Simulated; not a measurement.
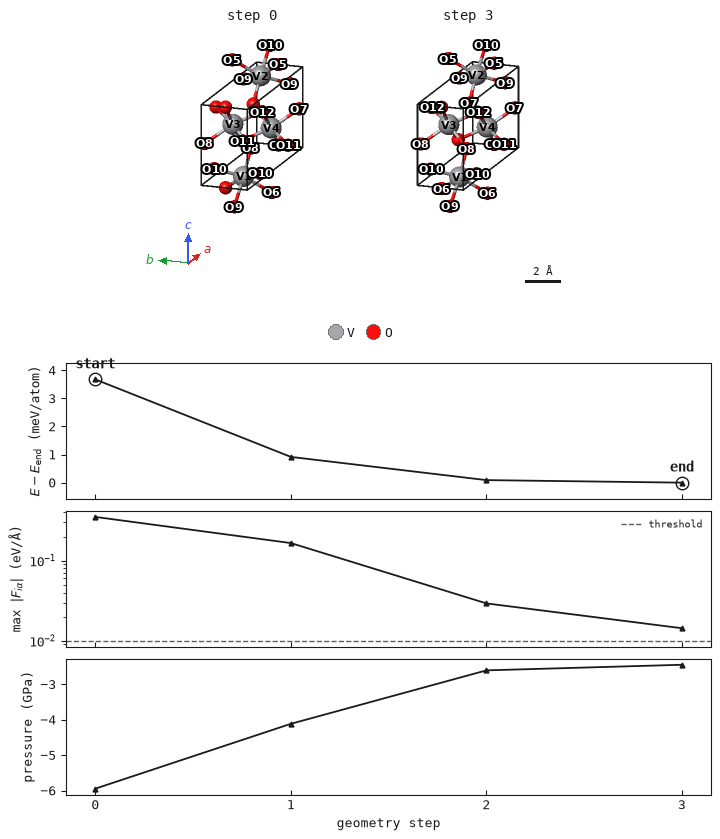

First and last geometry of a relaxation of a crystal of VO$_{2}$ (set up in Pnma), with the history of the run. The picture is a ball-and-stick view of the cell of the calculation, seen from a free direction.

Case: volume × 1.03, shape and atoms relaxed.

These are results of an electronic-structure code, DFT PBE, scalar-relativistic, plane waves, PAW, not measurements.

Input
```yaml
crystal:
  lattice:
    - [9.5008276928, 0.0, 0.0]
    - [0.0, 2.8776923244, 0.0]
    - [0.0, 0.0, 4.9299922091]
  atoms:
    - { symbol: V, position: [0.1386814276, 0.25, 0.0811501064], spin: 0.88 }
    - { symbol: V, position: [0.8613185724, 0.75, 0.9188498936], spin: 0.88 }
    - { symbol: V, position: [0.3613185724, 0.75, 0.5811501064], spin: 0.88 }
    - { symbol: V, position: [0.6386814276, 0.25, 0.4188498936], spin: 0.88 }
    - { symbol: O, position: [0.769612783, 0.25, 0.1367856966] }
    - { symbol: O, position: [0.230387217, 0.75, 0.8632143034] }
    - { symbol: O, position: [0.730387217, 0.75, 0.6367856966] }
    - { symbol: O, position: [0.269612783, 0.25, 0.3632143034] }
    - { symbol: O, position: [0.9736625284, 0.25, 0.7923072655] }
    - { symbol: O, position: [0.0263374716, 0.75, 0.2076927345] }
    - { symbol: O, position: [0.5263374716, 0.75, 0.2923072655] }
    - { symbol: O, position: [0.4736625284, 0.25, 0.7076927345] }
basis:
  ecutwfc: 420
kpoints:
  mp_grid: { grid: [4, 12, 8] }
hamiltonian:
  xc: pbe
scf:
  occupations: { method: gaussian, width: 0.1 }
output:
  forces: true
  stress: true
  eigenvalues: true
  populations: true
magnetization:
  spin_polarized: true
relax:
  adjacent_minimum: "off"
  f_tol: 0.01
  max_steps: 30
  cell: { stress_tol: 0.1, fix: [volume] }
```

Launched with:
```bash
dft run input.yaml --threads 2 --pin off --max-ram 5120MiB --backend cpu --events-out ev --progress --plain --runs-dir out
```

Question: Did the run converge, and what did it change?

Answer: The run was cut off at its time limit before it had confirmed the relaxation, so the last structure need not be the relaxed one. The largest moves relative to the cell, 0.057 Å, are those of O9, O10, O11 and O12. O12 goes along [−1 0 −2]. By element the largest moves are O 0.057 Å, V 0.039 Å. The drawn cell changes at constant volume: a 9.501 → 9.469 Å (−0.3 %), b 2.878 → 2.866 Å (−0.4 %), c 4.930 → 4.967 Å (+0.8 %). Among the contacts that change: V1–O10 1.897 → 1.879 Å, V1–V1 2.878 → 2.866 Å, V1–O8 1.866 → 1.857 Å, V1–O6 1.996 → 1.988 Å. Bond angles that change, for instance: O6–V3–O11 174.1° → 171.3°. The space group stays Pnma (No. 62). After 3 geometry steps the energy has fallen by 3.7 meV per atom. Largest force component: 0.35 eV/Å at the start, 0.014 eV/Å at the end. Pressure: −5.95 GPa at the start and −2.45 GPa at the end. Cost: 3.7 min on 2 threads of Intel(R) Xeon(R) 6975P-C (Granite Rapids), on a shared host, peak memory 1.4 GiB.

| step | E − E(0), meV/atom | largest force component, eV/Å | pressure, GPa |
| --- | --- | --- | --- |
| 0 | 0.00 | 0.3515 | -5.95 |
| 1 | -2.76 | 0.1659 | -4.12 |
| 2 | -3.59 | 0.0293 | -2.61 |
| 3 | -3.68 | 0.0144 | -2.45 |
